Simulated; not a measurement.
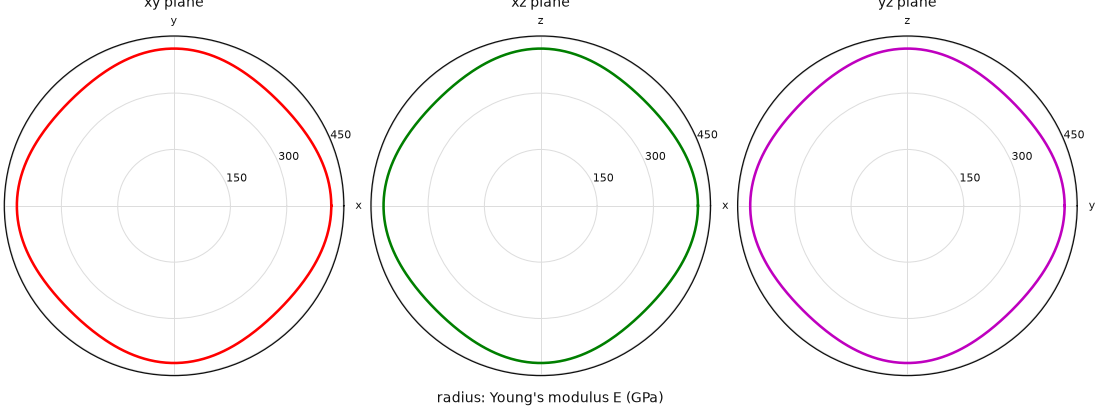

The picture above shows the Young's modulus as a function of direction in the xy, xz and yz planes for W, space group Im-3m (No. 229).

The given structure:
```
CELL_PARAMETERS angstrom
-1.58674 1.58674 1.58674
1.58674 -1.58674 1.58674
1.58674 1.58674 -1.58674
ATOMIC_POSITIONS crystal
W 0.00000 0.00000 0.00000
```

Computed with an electronic-structure code: elastic stress-strain coefficients at zero temperature from small strains of the given cell, Voigt order xx yy zz yz xz xy, Cartesian axes of the cell vectors; plane waves with PAW datasets, Γ-centred k mesh. Level: PBE, no spin polarisation.

| setting | value |
| --- | --- |
| wave cutoff | 420 eV |
| k mesh | 20×20×20 |
| occupations | Fermi–Dirac |
| smearing width | 0.15 eV |
| ions | relaxed |
| strain amplitude | 0.005 |

This calculation gives: bulk modulus 315.3 GPa, shear modulus 154.5 GPa, least Young's modulus over all directions 385.5 GPa and largest 418.5 GPa.

Now the cell is compressed by 1.5 % in volume, to 15.74 Å³/atom. How do these quantities change?

The bulk modulus rises from 315.3 to 335.8 GPa (+6.5 %), the shear modulus rises from 154.5 to 161.9 GPa (+4.8 %), the least Young's modulus over all directions rises from 385.5 to 406.8 GPa (+5.5 %) and the largest rises from 418.5 to 436.6 GPa (+4.3 %). The shift of the bulk modulus amounts to a pressure derivative K′ = −d ln K/d ln V of 4.10.

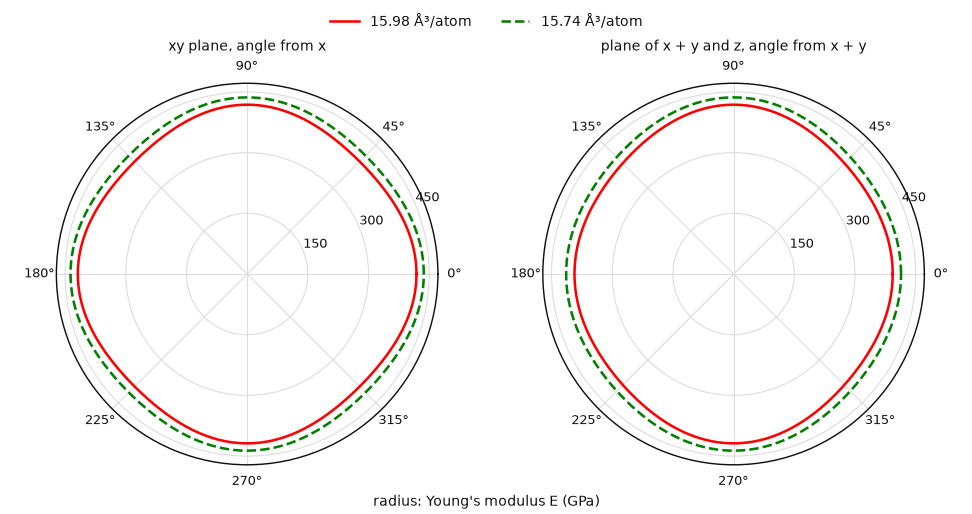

The two results together.

For both, limits of the calculation: metal sensitive to the k mesh.

Timing: two timed runs behind this (PBE elastic-constant) needed 78 s of wall time each, on one thread of Arm Neoverse V1. Launch command: `dft run input.yaml --threads 1 --pin off --max-ram 3072MiB --backend cpu --events-out ev --progress --plain --runs-dir out`. The hosts were shared, so the times are rough. The program was a development build.
